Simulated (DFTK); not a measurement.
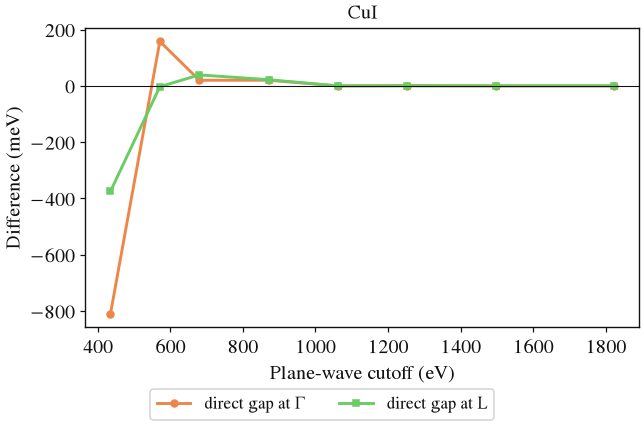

Gaps of zincblende CuI, space group F-43m (No. 216), 2 atoms in the primitive cell (cubic a = 6.063 Å) as the plane-wave cutoff is raised, all else fixed. The plot shows differences from the last run. Method: PBEsol, dojo.nc.sr.pbesol.v0_4_1.standard.upf (PBEsol), no spin polarisation, no spin-orbit coupling, 4×4×4 k mesh, Fermi-Dirac smearing of 0.05 eV (DFTK 0.8.2).

How well are these gaps converged with the plane-wave cutoff?

The direct gap at Γ starts −810 meV from the last run and stays within 10 meV of it from 1061 eV on. The direct gap at L starts −375 meV from the last run and stays within 10 meV of it from 1061 eV on. The approach isn't monotonic.

```csv
plane-wave cutoff,direct gap at Γ (eV),direct gap at L (eV)
435.4 eV,0.165,2.377
571.4 eV,1.133,2.749
680.3 eV,0.995,2.791
870.8 eV,0.995,2.774
1061 eV,0.975,2.752
1252 eV,0.976,2.752
1497 eV,0.975,2.752
1823 eV,0.975,2.752
```

The k mesh is coarse (spacing up to 0.45 Å⁻¹), so the values aren't converged. Spin-orbit coupling is left out, which matters for I. LDA, GGA and most meta-GGA functionals understate gaps.

Timing: 8 timed runs behind this needed 9.1 to 74 s of wall time each (median 33 s), on one thread of Intel Xeon Platinum 8488C (Sapphire Rapids). Launch command: `julia --threads=1 run.jl`. The hosts were shared with other jobs.
